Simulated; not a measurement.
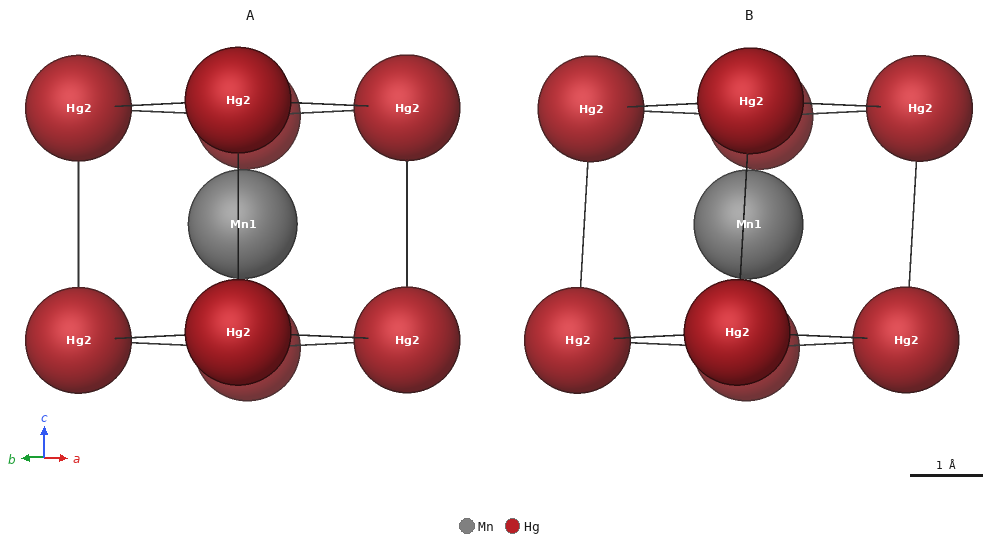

Two geometries of a crystal of MnHg (set up in Pm-3m): one is the relaxed structure, the other was perturbed away from it. The picture is a spheres-only view of the cell of the calculation, seen from a free direction.

Theory: DFT PBEsol, scalar-relativistic, plane waves, PAW. Set-up: plane-wave cutoff 420 eV; k-point mesh 16 × 16 × 16; occupations gaussian; smearing width 0.1 eV; collinear spin.

> Which is the distorted one, and what does the distortion cost?

Structure B is the perturbed one. Shear of c along a, +8.0 %, is applied. Symmetry leaves the atoms no freedom, so this is a single point. It costs 18.5 meV per atom. The pressure goes from 0.4 to 0.9 GPa. The principal stresses (compression positive) are 5.5 GPa along [1 0 −1], 1.0 GPa along b, −3.8 GPa along [1 0 1]. All forces vanish by symmetry. The absolute magnetisation per cell goes from 3.97 to 3.95 μB (net moment 3.74 and 3.73 μB). Among the bonded contacts that change: Hg–Mn 2.806 → 2.733 to 2.882 Å. The space group (tolerance 0.01 Å) goes from Pm-3m (No. 221) to P2/m (No. 10).

Of two of the runs behind this (PBEsol single point; inputs of 2 atoms), the shorter needed 10 s of wall time and the longer 2.4 min, on one thread of Arm Neoverse V1 or Intel Xeon 6975P-C (Granite Rapids). The hosts were shared with other jobs. The program was a development build.
